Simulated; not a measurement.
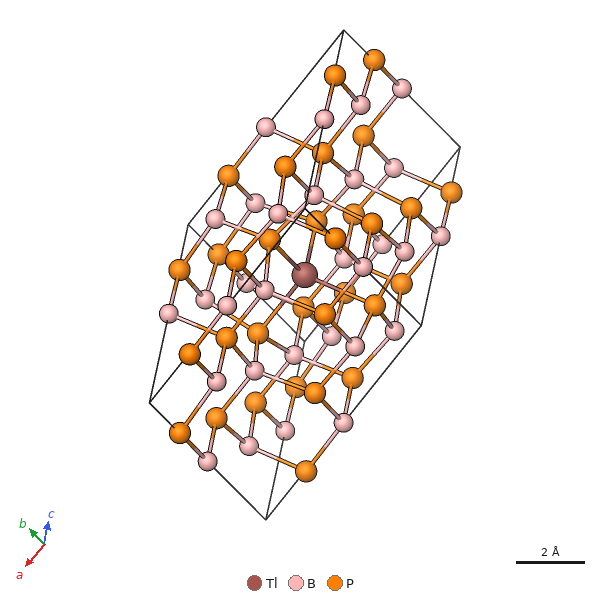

We look at a ball-and-stick model of the crystal from a general direction. The frame is the supercell; atoms at its boundary are shown with their periodic copies. The host is BP, in a cell of 32 sites, and the cell carries a charge of -1.

Where does the cell differ from the host, and how?

Answer. Thallium on a boron site (a substitutional impurity). It is bonded to four P in a tetrahedral arrangement at about 2.4 Å.

Electronic-structure method: DFT PBE, scalar-relativistic, plane waves, PAW. Parameters: plane waves up to 420 eV, a 1×1×1 k-point grid, Gaussian smearing of 0.01 eV, collinear spins.

Is the defect spin-polarised?

Answer. Yes, a net moment of 1.0 μB per cell in this solution.

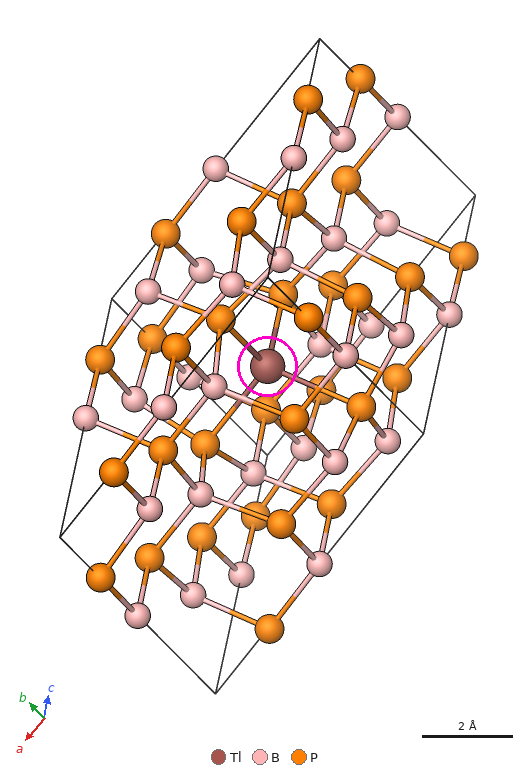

The same cell with a ring at the defect's site.

The atoms were relaxed in the host's cell with DFT PBE, scalar-relativistic, plane waves, PAW.

Timing: a run of the PBE relaxation behind this (32 atoms in its input) took 14 s on 4 threads of Intel Xeon Platinum 8259CL (Skylake/Cascade Lake), with a peak memory of 0.68 GiB. The machine was shared, so the time is rough. The program was a development build.
